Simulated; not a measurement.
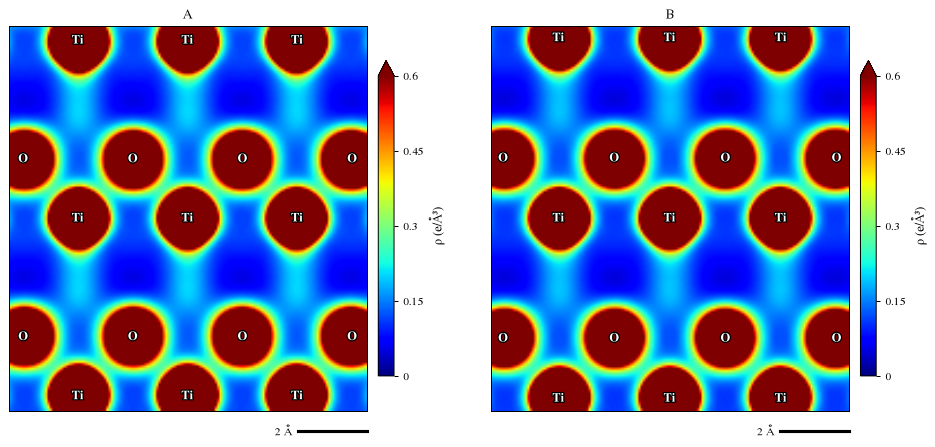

TiO. The valence pseudo-density of two cells that differ in size, on the (110) plane of each (indices in the axes of the calculation cell), at one length scale and on one colour scale: B has 12.9 Å³ an atom and A 12.4.

These are results of Kohn-Sham DFT of a periodic cell, PBEsol, built-in PAW, not measurements.

Core electrons are frozen (PAW), and the valence fields are smoothed inside the atomic spheres.

> What changes from the larger cell to the smaller?

From the larger cell to the smaller, the shortest Ti–O contact goes from 2.38 to 2.35 Å, and the density at its midpoint from 0.25 to 0.27 e/Å³; the pressure goes from −40 to −39 GPa.

Of two timed runs behind this (PBEsol single point; inputs of 2 atoms), the shorter took 2.5 s of wall time and the longer 2.6 s, on one thread of Intel Xeon at 2.3 GHz. The hosts were shared, and the program was a development build.
